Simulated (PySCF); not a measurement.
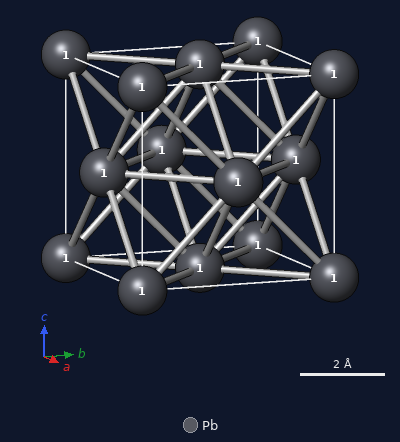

Figure 1. The structure as given in the input (ball-and-stick view of the cell 4 times as large as that of the calculation, set on its symmetry axes, seen slightly off an axis; atoms are numbered from 1 in the order of the input). An atom can appear more than once, as a periodic image.

**Pb: band-structure run (part 1 of 3)**

System: Pb (Fm-3m, 1 atom in the cell).
Method: Kohn-Sham DFT of a periodic cell in Gaussian orbitals, PBEsol, DZVP-MOLOPT-SR/GTH-PBE, no spin polarisation (PySCF 2.14.0).

The structure derives from an entry of the Crystallography Open Database. It belongs to a series of runs on one base structure; here: functional = PBEsol.

The input
```python
import json
import numpy as np
from pyscf.pbc import gto, scf, dft, df
from pyscf.pbc.tools import pyscf_ase
import spglib
from ase import Atoms
from ase.io import read

conv = read('Pb.cif')
a, x, z = spglib.find_primitive((conv.cell[:], conv.get_scaled_positions(), conv.numbers), symprec=1e-4)
atoms = Atoms(z, cell=a, scaled_positions=x, pbc=True)
cell = pyscf_ase.cell_from_ase(atoms)
cell.basis = 'DZVP-MOLOPT-SR-GTH-q4'
cell.pseudo = 'GTH-PBE-q4'
cell.ke_cutoff = 58  # hartree
cell.exp_to_discard = 0.02
cell.precision = 1e-08
cell.space_group_symmetry = True
cell.symmorphic = False
cell.max_memory = 5880  # MB
cell.verbose = 4
cell.build()

res = {}
kpts = cell.make_kpts([7, 7, 7], space_group_symmetry=True, time_reversal_symmetry=True)
cell.space_group_symmetry = False  # the mesh holds the operations; no search on the supercells of the integral code
mf = dft.KRKS(cell, kpts, xc='pbesol')
mf = mf.multigrid_numint()
mf = mf.smearing(sigma=0.00183747, method='fermi')  # hartree
mf.conv_tol = 1e-07
mf.max_cycle = 60

atoms.calc = pyscf_ase.PySCF(method=mf)
print('ASE energy = %.8f eV' % atoms.get_potential_energy())
mf = atoms.calc.method_scan
res.update(converged=bool(mf.converged), e_tot=mf.e_tot, nelec=cell.nelectron, nao=cell.nao, mesh=list(map(int, cell.mesh)), a=cell.lattice_vectors().tolist(), coords=cell.atom_coords().tolist(),
           mo_energy=[np.real(x).tolist() for x in mf.mo_energy], mo_occ=[np.real(x).tolist() for x in mf.mo_occ])
res.update(e_free=mf.e_free, e_zero=mf.e_zero)
res.update(kpts=kpts.kpts_scaled_ibz.tolist(), weights=kpts.weights_ibz.tolist())
res['parts'] = {k: float(np.real(v)) for k, v in mf.scf_summary.items() if np.isscalar(v)}
json.dump(res, open('results.json', 'w'))
if not mf.converged:
    raise SystemExit('SCF not converged')

print('levels (eV)')
for i, kp in enumerate(res['kpts'][:40]):
    print('k %7.4f %7.4f %7.4f  ' % tuple(kp), ' '.join('%.3f' % (x * 27.211386) for x in res['mo_energy'][i][:7]))

mf = mf.to_khf()  # unfold to the whole mesh
kpts = mf.kpts
# Mulliken populations
dm, s = np.asarray(mf.make_rdm1()), np.asarray(mf.get_ovlp())
sites = cell.aoslice_by_atom()[:, 2:]
tot = np.einsum('kij,kji->i', dm, s).real / len(kpts)
res['mulliken'] = [cell.atom_charge(i) - tot[a0:a1].sum() for i, (a0, a1) in enumerate(sites)]
print('Mulliken charges', np.round(res['mulliken'], 5))

path = pyscf_ase.bandpath(cell, npoints=40)
scaled = path.kpts
e_kn = mf.get_bands(cell.get_abs_kpts(scaled))[0]
res.update(band_k=np.asarray(scaled).tolist(), bands=np.asarray(e_kn).real.tolist())
for kp, e in zip(scaled, np.asarray(e_kn).real):
    print('k %7.4f %7.4f %7.4f  ' % tuple(kp), ' '.join('%8.3f' % (x * 27.211386) for x in e[:8]))
res['done'] = True
json.dump(res, open('results.json', 'w'))
```

File Pb.cif
```
data_Pb
_cell_length_a 4.95004000
_cell_length_b 4.95004000
_cell_length_c 4.95004000
_cell_angle_alpha 90.00000000
_cell_angle_beta 90.00000000
_cell_angle_gamma 90.00000000
_space_group_name_H-M_alt 'Fm-3m'
_space_group_name_Hall '-F 4 2 3'
_space_group_IT_number 225
loop_
_space_group_symop_operation_xyz
'x,y,z'
'-x,-y,-z'
'-y,x,z'
'y,-x,-z'
'-x,-y,z'
'x,y,-z'
'y,-x,z'
'-y,x,-z'
'x,-y,-z'
'-x,y,z'
'-y,-x,-z'
'y,x,z'
'-x,y,-z'
'x,-y,z'
'y,x,-z'
'-y,-x,z'
'z,x,y'
'-z,-x,-y'
'z,-y,x'
'-z,y,-x'
'z,-x,-y'
'-z,x,y'
'z,y,-x'
'-z,-y,x'
'-z,x,-y'
'z,-x,y'
'-z,-y,-x'
'z,y,x'
'-z,-x,y'
'z,x,-y'
'-z,y,x'
'z,-y,-x'
'y,z,x'
'-y,-z,-x'
'x,z,-y'
'-x,-z,y'
'-y,z,-x'
'y,-z,x'
'-x,z,y'
'x,-z,-y'
'-y,-z,x'
'y,z,-x'
'-x,-z,-y'
'x,z,y'
'y,-z,-x'
'-y,z,x'
'x,-z,y'
'-x,z,-y'
'x,y+1/2,z+1/2'
'-x,-y+1/2,-z+1/2'
'-y,x+1/2,z+1/2'
'y,-x+1/2,-z+1/2'
'-x,-y+1/2,z+1/2'
'x,y+1/2,-z+1/2'
'y,-x+1/2,z+1/2'
'-y,x+1/2,-z+1/2'
'x,-y+1/2,-z+1/2'
'-x,y+1/2,z+1/2'
'-y,-x+1/2,-z+1/2'
'y,x+1/2,z+1/2'
'-x,y+1/2,-z+1/2'
'x,-y+1/2,z+1/2'
'y,x+1/2,-z+1/2'
'-y,-x+1/2,z+1/2'
'z,x+1/2,y+1/2'
'-z,-x+1/2,-y+1/2'
'z,-y+1/2,x+1/2'
'-z,y+1/2,-x+1/2'
'z,-x+1/2,-y+1/2'
'-z,x+1/2,y+1/2'
'z,y+1/2,-x+1/2'
'-z,-y+1/2,x+1/2'
'-z,x+1/2,-y+1/2'
'z,-x+1/2,y+1/2'
'-z,-y+1/2,-x+1/2'
'z,y+1/2,x+1/2'
'-z,-x+1/2,y+1/2'
'z,x+1/2,-y+1/2'
'-z,y+1/2,x+1/2'
'z,-y+1/2,-x+1/2'
'y,z+1/2,x+1/2'
'-y,-z+1/2,-x+1/2'
'x,z+1/2,-y+1/2'
'-x,-z+1/2,y+1/2'
'-y,z+1/2,-x+1/2'
'y,-z+1/2,x+1/2'
'-x,z+1/2,y+1/2'
'x,-z+1/2,-y+1/2'
'-y,-z+1/2,x+1/2'
'y,z+1/2,-x+1/2'
'-x,-z+1/2,-y+1/2'
'x,z+1/2,y+1/2'
'y,-z+1/2,-x+1/2'
'-y,z+1/2,x+1/2'
'x,-z+1/2,y+1/2'
'-x,z+1/2,-y+1/2'
'x+1/2,y,z+1/2'
'-x+1/2,-y,-z+1/2'
'-y+1/2,x,z+1/2'
'y+1/2,-x,-z+1/2'
'-x+1/2,-y,z+1/2'
'x+1/2,y,-z+1/2'
'y+1/2,-x,z+1/2'
'-y+1/2,x,-z+1/2'
'x+1/2,-y,-z+1/2'
'-x+1/2,y,z+1/2'
'-y+1/2,-x,-z+1/2'
'y+1/2,x,z+1/2'
'-x+1/2,y,-z+1/2'
'x+1/2,-y,z+1/2'
'y+1/2,x,-z+1/2'
'-y+1/2,-x,z+1/2'
'z+1/2,x,y+1/2'
'-z+1/2,-x,-y+1/2'
'z+1/2,-y,x+1/2'
'-z+1/2,y,-x+1/2'
'z+1/2,-x,-y+1/2'
'-z+1/2,x,y+1/2'
'z+1/2,y,-x+1/2'
'-z+1/2,-y,x+1/2'
'-z+1/2,x,-y+1/2'
'z+1/2,-x,y+1/2'
'-z+1/2,-y,-x+1/2'
'z+1/2,y,x+1/2'
'-z+1/2,-x,y+1/2'
'z+1/2,x,-y+1/2'
'-z+1/2,y,x+1/2'
'z+1/2,-y,-x+1/2'
'y+1/2,z,x+1/2'
'-y+1/2,-z,-x+1/2'
'x+1/2,z,-y+1/2'
'-x+1/2,-z,y+1/2'
'-y+1/2,z,-x+1/2'
'y+1/2,-z,x+1/2'
'-x+1/2,z,y+1/2'
'x+1/2,-z,-y+1/2'
'-y+1/2,-z,x+1/2'
'y+1/2,z,-x+1/2'
'-x+1/2,-z,-y+1/2'
'x+1/2,z,y+1/2'
'y+1/2,-z,-x+1/2'
'-y+1/2,z,x+1/2'
'x+1/2,-z,y+1/2'
'-x+1/2,z,-y+1/2'
'x+1/2,y+1/2,z'
'-x+1/2,-y+1/2,-z'
'-y+1/2,x+1/2,z'
'y+1/2,-x+1/2,-z'
'-x+1/2,-y+1/2,z'
'x+1/2,y+1/2,-z'
'y+1/2,-x+1/2,z'
'-y+1/2,x+1/2,-z'
'x+1/2,-y+1/2,-z'
'-x+1/2,y+1/2,z'
'-y+1/2,-x+1/2,-z'
'y+1/2,x+1/2,z'
'-x+1/2,y+1/2,-z'
'x+1/2,-y+1/2,z'
'y+1/2,x+1/2,-z'
'-y+1/2,-x+1/2,z'
'z+1/2,x+1/2,y'
'-z+1/2,-x+1/2,-y'
'z+1/2,-y+1/2,x'
'-z+1/2,y+1/2,-x'
'z+1/2,-x+1/2,-y'
'-z+1/2,x+1/2,y'
'z+1/2,y+1/2,-x'
'-z+1/2,-y+1/2,x'
'-z+1/2,x+1/2,-y'
'z+1/2,-x+1/2,y'
'-z+1/2,-y+1/2,-x'
'z+1/2,y+1/2,x'
'-z+1/2,-x+1/2,y'
'z+1/2,x+1/2,-y'
'-z+1/2,y+1/2,x'
'z+1/2,-y+1/2,-x'
'y+1/2,z+1/2,x'
'-y+1/2,-z+1/2,-x'
'x+1/2,z+1/2,-y'
'-x+1/2,-z+1/2,y'
'-y+1/2,z+1/2,-x'
'y+1/2,-z+1/2,x'
'-x+1/2,z+1/2,y'
'x+1/2,-z+1/2,-y'
'-y+1/2,-z+1/2,x'
'y+1/2,z+1/2,-x'
'-x+1/2,-z+1/2,-y'
'x+1/2,z+1/2,y'
'y+1/2,-z+1/2,-x'
'-y+1/2,z+1/2,x'
'x+1/2,-z+1/2,y'
'-x+1/2,z+1/2,-y'
loop_
_atom_site_label
_atom_site_type_symbol
_atom_site_symmetry_multiplicity
_atom_site_Wyckoff_symbol
_atom_site_fract_x
_atom_site_fract_y
_atom_site_fract_z
_atom_site_occupancy
Pb1 Pb 4 a 0.0000000000 0.0000000000 0.0000000000 1
```

Hardware: 4 threads of Arm Neoverse V1, 24 GiB of memory available, shared host.

Launched with:
```bash
OMP_NUM_THREADS=4 python -u run.py > log
```

What the program printed
```
Discarded 0 diffused primitive functions, 0 contracted functions

PySCF version 2.14.0

[INPUT] verbose = 4
[INPUT] num. atoms = 1
[INPUT] num. electrons = 4
[INPUT] charge = 0
[INPUT] spin (= nelec alpha-beta = 2S) = 0
[INPUT] symmetry False subgroup None
[INPUT] Mole.unit = angstrom
[INPUT] Symbol           X                Y                Z      unit          X                Y                Z       unit  Magmom
[INPUT]  1 Pb     0.000000000000   0.000000000000   0.000000000000 AA    0.000000000000   0.000000000000   0.000000000000 Bohr   0.0

nuclear repulsion = -3.92110694027915
number of shells = 3
number of NR pGTOs = 45
number of NR cGTOs = 13
basis = DZVP-MOLOPT-SR-GTH-q4
ecp = {}
lattice vectors  a1 [0.000000000, 4.677109953, 4.677109953]
                 a2 [4.677109953, 0.000000000, 4.677109953]
                 a3 [4.677109953, 4.677109953, 0.000000000]
dimension = 3
low_dim_ft_type = None
Cell volume = 204.627
exp_to_discard = 0.02
rcut = 29.603194992174124 (nimgs = [6 6 6])
precision = 1e-08
pseudo = GTH-PBE-q4
ke_cutoff = 58
    = [25 25 25] mesh (15625 PWs)
[Cell] Point group symbol:  m-3m
time reversal: False
k-points in IBZ                         weights
  0:  0.000000,  0.000000,  0.000000    1/343
  1:  0.571429,  0.571429, -0.000000    6/343
  2:  0.571429,  0.571429,  0.571429    8/343
  3:  0.714286,  0.714286, -0.000000    6/343
  4:  0.714286,  0.714286,  0.285714    24/343
  5:  0.714286,  0.714286,  0.428571    12/343
  6:  0.714286,  0.714286,  0.714286    8/343
  7:  0.857143,  0.428571,  0.428571    12/343
  8:  0.857143,  0.571429,  0.285714    24/343
  9:  0.857143,  0.571429,  0.428571    24/343
 10:  0.857143,  0.571429,  0.571429    24/343
 11:  0.857143,  0.714286,  0.428571    48/343
 12:  0.857143,  0.714286,  0.571429    24/343
 13:  0.857143,  0.857143, -0.000000    6/343
 14:  0.857143,  0.857143,  0.142857    24/343
 15:  0.857143,  0.857143,  0.285714    24/343
 16:  0.857143,  0.857143,  0.428571    24/343
 17:  0.857143,  0.857143,  0.571429    24/343
 18:  0.857143,  0.857143,  0.714286    12/343
 19:  0.857143,  0.857143,  0.857143    8/343
Create scanner for <class 'pyscf.pbc.scf.smearing.SmearingKsymAdaptedKRKS'>
Set new lattice vectors
[[0.      2.47502 2.47502]
 [2.47502 0.      2.47502]
 [2.47502 2.47502 0.     ]]
New geometry
   1 Pb     0.000000000000   0.000000000000   0.000000000000 AA    0.000000000000   0.000000000000   0.000000000000 Bohr
Discarded 0 diffused primitive functions, 0 contracted functions
time reversal: False
k-points in IBZ                         weights
  0:  0.000000,  0.000000,  0.000000    1/343
  1:  0.000000,  0.000000,  0.142857    1/343
  2:  0.000000,  0.000000,  0.285714    1/343
  3:  0.000000,  0.000000,  0.428571    1/343
  4:  0.000000,  0.000000,  0.571429    1/343
  5:  0.000000,  0.000000,  0.714286    1/343
  6:  0.000000,  0.000000,  0.857143    1/343
  7: -0.000000,  0.142857,  0.000000    1/343
  8: -0.000000,  0.142857,  0.142857    1/343
  9:  0.000000,  0.142857,  0.285714    1/343
 10: -0.000000,  0.142857,  0.428571    1/343
 11: -0.000000,  0.142857,  0.571429    1/343
 12:  0.000000,  0.142857,  0.714286    1/343
 13: -0.000000,  0.142857,  0.857143    1/343
 14: -0.000000,  0.285714,  0.000000    1/343
 15: -0.000000,  0.285714,  0.142857    1/343
 16: -0.000000,  0.285714,  0.285714    1/343
 17: -0.000000,  0.285714,  0.428571    1/343
 18:  0.000000,  0.285714,  0.571429    1/343
 19:  0.000000,  0.285714,  0.714286    1/343
 20: -0.000000,  0.285714,  0.857143    1/343
 21: -0.000000,  0.428571,  0.000000    1/343
 22:  0.000000,  0.428571,  0.142857    1/343
 23:  0.000000,  0.428571,  0.285714    1/343
 24: -0.000000,  0.428571,  0.428571    1/343
 25:  0.000000,  0.428571,  0.571429    1/343
 26:  0.000000,  0.428571,  0.714286    1/343
 27:  0.000000,  0.428571,  0.857143    1/343
 28: -0.000000,  0.571429,  0.000000    1/343
 29:  0.000000,  0.571429,  0.142857    1/343
 30: -0.000000,  0.571429,  0.285714    1/343
 31:  0.000000,  0.571429,  0.428571    1/343
 32: -0.000000,  0.571429,  0.571429    1/343
 33: -0.000000,  0.571429,  0.714286    1/343
 34: -0.000000,  0.571429,  0.857143    1/343
 35: -0.000000,  0.714286,  0.000000    1/343
 36:  0.000000,  0.714286,  0.142857    1/343
 37:  0.000000,  0.714286,  0.285714    1/343
 38: -0.000000,  0.714286,  0.428571    1/343
 39: -0.000000,  0.714286,  0.571429    1/343
 40:  0.000000,  0.714286,  0.714286    1/343
 41: -0.000000,  0.714286,  0.857143    1/343
 42: -0.000000,  0.857143,  0.000000    1/343
 43:  0.000000,  0.857143,  0.142857    1/343
 44:  0.000000,  0.857143,  0.285714    1/343
 45: -0.000000,  0.857143,  0.428571    1/343
 46:  0.000000,  0.857143,  0.571429    1/343
 47: -0.000000,  0.857143,  0.714286    1/343
 48: -0.000000,  0.857143,  0.857143    1/343
 49:  0.142857, -0.000000, -0.000000    1/343
 50:  0.142857, -0.000000,  0.142857    1/343
 51:  0.142857,  0.000000,  0.285714    1/343
 52:  0.142857, -0.000000,  0.428571    1/343
 53:  0.142857,  0.000000,  0.571429    1/343
 54:  0.142857,  0.000000,  0.714286    1/343
 55:  0.142857, -0.000000,  0.857143    1/343
 56:  0.142857,  0.142857,  0.000000    1/343
 57:  0.142857,  0.142857,  0.142857    1/343
 58:  0.142857,  0.142857,  0.285714    1/343
 59:  0.142857,  0.142857,  0.428571    1/343
 60:  0.142857,  0.142857,  0.571429    1/343
 61:  0.142857,  0.142857,  0.714286    1/343
 62:  0.142857,  0.142857,  0.857143    1/343
 63:  0.142857,  0.285714, -0.000000    1/343
 64:  0.142857,  0.285714,  0.142857    1/343
 65:  0.142857,  0.285714,  0.285714    1/343
 66:  0.142857,  0.285714,  0.428571    1/343
 67:  0.142857,  0.285714,  0.571429    1/343
 68:  0.142857,  0.285714,  0.714286    1/343
 69:  0.142857,  0.285714,  0.857143    1/343
 70:  0.142857,  0.428571, -0.000000    1/343
 71:  0.142857,  0.428571,  0.142857    1/343
 72:  0.142857,  0.428571,  0.285714    1/343
 73:  0.142857,  0.428571,  0.428571    1/343
 74:  0.142857,  0.428571,  0.571429    1/343
 75:  0.142857,  0.428571,  0.714286    1/343
 76:  0.142857,  0.428571,  0.857143    1/343
 77:  0.142857,  0.571429,  0.000000    1/343
 78:  0.142857,  0.571429,  0.142857    1/343
 79:  0.142857,  0.571429,  0.285714    1/343
 80:  0.142857,  0.571429,  0.428571    1/343
 81:  0.142857,  0.571429,  0.571429    1/343
 82:  0.142857,  0.571429,  0.714286    1/343
 83:  0.142857,  0.571429,  0.857143    1/343
 84:  0.142857,  0.714286,  0.000000    1/343
 85:  0.142857,  0.714286,  0.142857    1/343
 86:  0.142857,  0.714286,  0.285714    1/343
 87:  0.142857,  0.714286,  0.428571    1/343
 88:  0.142857,  0.714286,  0.571429    1/343
 89:  0.142857,  0.714286,  0.714286    1/343
 90:  0.142857,  0.714286,  0.857143    1/343
 91:  0.142857,  0.857143, -0.000000    1/343
 92:  0.142857,  0.857143,  0.142857    1/343
 93:  0.142857,  0.857143,  0.285714    1/343
 94:  0.142857,  0.857143,  0.428571    1/343
 95:  0.142857,  0.857143,  0.571429    1/343
 96:  0.142857,  0.857143,  0.714286    1/343
 97:  0.142857,  0.857143,  0.857143    1/343
 98:  0.285714, -0.000000, -0.000000    1/343
 99:  0.285714, -0.000000,  0.142857    1/343
100:  0.285714, -0.000000,  0.285714    1/343
101:  0.285714, -0.000000,  0.428571    1/343
102:  0.285714,  0.000000,  0.571429    1/343
103:  0.285714,  0.000000,  0.714286    1/343
104:  0.285714, -0.000000,  0.857143    1/343
105:  0.285714,  0.142857,  0.000000    1/343
106:  0.285714,  0.142857,  0.142857    1/343
107:  0.285714,  0.142857,  0.285714    1/343
108:  0.285714,  0.142857,  0.428571    1/343
109:  0.285714,  0.142857,  0.571429    1/343
110:  0.285714,  0.142857,  0.714286    1/343
111:  0.285714,  0.142857,  0.857143    1/343
112:  0.285714,  0.285714,  0.000000    1/343
113:  0.285714,  0.285714,  0.142857    1/343
114:  0.285714,  0.285714,  0.285714    1/343
115:  0.285714,  0.285714,  0.428571    1/343
116:  0.285714,  0.285714,  0.571429    1/343
117:  0.285714,  0.285714,  0.714286    1/343
118:  0.285714,  0.285714,  0.857143    1/343
119:  0.285714,  0.428571,  0.000000    1/343
120:  0.285714,  0.428571,  0.142857    1/343
121:  0.285714,  0.428571,  0.285714    1/343
122:  0.285714,  0.428571,  0.428571    1/343
123:  0.285714,  0.428571,  0.571429    1/343
124:  0.285714,  0.428571,  0.714286    1/343
125:  0.285714,  0.428571,  0.857143    1/343
126:  0.285714,  0.571429, -0.000000    1/343
127:  0.285714,  0.571429,  0.142857    1/343
128:  0.285714,  0.571429,  0.285714    1/343
129:  0.285714,  0.571429,  0.428571    1/343
130:  0.285714,  0.571429,  0.571429    1/343
131:  0.285714,  0.571429,  0.714286    1/343
132:  0.285714,  0.571429,  0.857143    1/343
133:  0.285714,  0.714286,  0.000000    1/343
134:  0.285714,  0.714286,  0.142857    1/343
135:  0.285714,  0.714286,  0.285714    1/343
```
